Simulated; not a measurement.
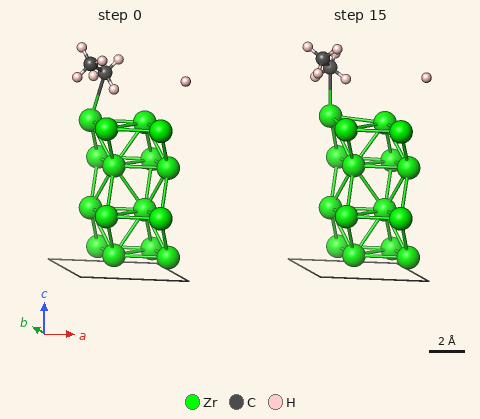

The structure of a slab of composition Zr$_{8}$H$_{3}$C (cut from the P6_3/mmc phase) before (left) and after (right) a constrained relaxation, at one scale.

A ball-and-stick model of the cell of the calculation, outlined in the plane, without the vacuum (origin shifted), seen slightly off an axis.

Case: 1 C2H6 a cell, tilted, over a hollow Zr-Zr-Zr site. The slab is the (0 0 1) face of Zr with C2H6 on it. 8 atoms are held fixed.

These are results of an electronic-structure code, DFT PBE+D3(BJ), scalar-relativistic, plane waves, PAW, not measurements.

Input
```yaml
crystal:
  lattice:
    - [6.3710095762, 0.0, 0.0]
    - [-3.1855047881, 5.5174561408, 0.0]
    - [0.0, 0.0, 28.1378285392]
  atoms:
    - { symbol: Zr, position: [0.3333333333, 0.1666666667, 0.2843147611] }
    - { symbol: Zr, position: [0.3333333333, 0.6666666667, 0.2843147611] }
    - { symbol: Zr, position: [0.8333333333, 0.1666666667, 0.2843147611] }
    - { symbol: Zr, position: [0.8333333333, 0.6666666667, 0.2843147611] }
    - { symbol: Zr, position: [0.1666666667, 0.3333333333, 0.3751193107] }
    - { symbol: Zr, position: [0.1666666667, 0.8333333333, 0.3751193107] }
    - { symbol: Zr, position: [0.6666666667, 0.3333333333, 0.3751193107] }
    - { symbol: Zr, position: [0.6666666667, 0.8333333333, 0.3751193107] }
    - { symbol: Zr, position: [0.3333333333, 0.1666666667, 0.4687381037] }
    - { symbol: Zr, position: [0.3333333333, 0.6666666667, 0.4687381037] }
    - { symbol: Zr, position: [0.8333333333, 0.1666666667, 0.4687381037] }
    - { symbol: Zr, position: [0.8333333333, 0.6666666667, 0.4687381037] }
    - { symbol: Zr, position: [0.1666666667, 0.3333333333, 0.5554903637] }
    - { symbol: Zr, position: [0.1666666667, 0.8333333333, 0.5554903637] }
    - { symbol: Zr, position: [0.6666666667, 0.3333333333, 0.5554903637] }
    - { symbol: Zr, position: [0.6666666667, 0.8333333333, 0.5554903637] }
    - { symbol: C, position: [0.0690560531, 0.4973556627, 0.6827851901] }
    - { symbol: C, position: [0.2678321588, 0.7211066111, 0.6582310565] }
    - { symbol: H, position: [-0.0846494641, 0.3957586442, 0.65793608] }
    - { symbol: H, position: [0.0035368763, 0.5517884237, 0.7144471927] }
    - { symbol: H, position: [0.1405307642, 0.3781863949, 0.6942253053] }
    - { symbol: H, position: [0.3333333333, 0.6666666667, 0.626569054] }
    - { symbol: H, position: [0.421535577, 0.8226869896, 0.6830837206] }
    - { symbol: H, position: [0.1963553488, 0.840259239, 0.6467944953] }
basis:
  ecutwfc: 420
kpoints:
  mp_grid: { grid: [4, 4, 1] }
hamiltonian:
  xc: pbe
  dispersion: d3bj
scf:
  occupations: { method: gaussian, width: 0.1 }
output:
  forces: true
  eigenvalues: true
  write_density: true
  write_potential: true
  elf: true
  volumetric_format: npy
relax:
  adjacent_minimum: "off"
  f_tol: 0.04
  max_steps: 100
  constraints: [{ sites: [0, 1, 2, 3, 4, 5, 6, 7] }]
efield:
  axis: 3
  dipole_correction: true
  ramp_width: 0.04
```

Launched with:
```bash
dft run input.yaml --threads 4 --pin off --max-ram 12288MiB --backend cpu --events-out ev --progress --plain --runs-dir out
```

**Describe what moved and what it gained.**

Over 13 accepted moves (15 points after the start) the energy falls by 0.196 eV per cell of the calculation. The largest force component left free by the constraints goes from 0.71 to 0.025 eV/Å. 2 steps only repeated the SCF at the same geometry. The forces were under the threshold at step 10 (counted from 0), but the run went on from there. The atom that moves furthest is H23 (1.69 Å within the plane). Largest moves by element: H 1.69 Å, C 1.07 Å, Zr 0.24 Å. The lattice vectors keep their values. Near-neighbour distances that change, for instance: Zr14–C18 3.122 → 2.864 Å, Zr10–Zr14 3.056 → 3.233 Å, Zr9–Zr14 3.056 → 3.208 Å, Zr8–Zr11 3.213 → 3.137 Å. Bond angles that change, for instance: Zr14–C18–H23 132.3° → 123.8°, Zr14–C18–C17 117.7° → 122.8°, H22–C18–H23 109.1° → 105.5°. Cost: 7.3 min on 4 threads of Intel(R) Xeon(R) Platinum 8488C (Sapphire Rapids), on a shared host, peak memory 3 GiB.

Limits of the set-up: the periodic images lie only 6.4 Å apart, so the values are limited by the cell's size.
